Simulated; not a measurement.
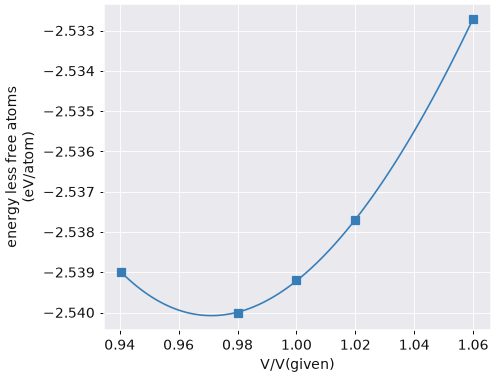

The picture above shows the energy less free atoms against V/V(given).

Calculation: periodic Kohn-Sham DFT of a crystal at fixed atoms, scaled to the stated factor times the given cell; pressure positive in compression, energy less spherical unpolarised free atoms. Level: PBE.

For which of these solids was it computed?
A. YbSn, P4/mmm (No. 123), 27.1 Å³/atom
B. CdS, F-43m (No. 216), 24.6 Å³/atom
C. NaH, Fm-3m (No. 225), 14.5 Å³/atom

C, NaH: energy less free atoms from −2.5400 eV/atom to −2.5327 eV/atom, V0 14.11 Å³/atom, B0 23.3 GPa. The others give: YbSn, energy less free atoms from −3.3940 eV/atom to −3.3775 eV/atom, V0 27.14 Å³/atom, B0 44.9 GPa; CdS, energy less free atoms from −3.0737 eV/atom to −3.0315 eV/atom.

For CdS, limits of the calculation: the volumes run don't bracket the minimum of the energy, so any equilibrium value is extrapolated.

For YbSn, limits of the calculation: no spin-orbit coupling on heavy atoms; open f shell, the state may not be the lowest; the atomic fractions, and in a volume scan the shape, are frozen while scaling, which makes layered, chain and framework solids too stiff.

Cost: 15 timed runs behind this (inputs of 2 atoms) needed 1.5 to 27 s of wall time each (median 8.6 s), on one thread (processor not recorded). The program was a development build.
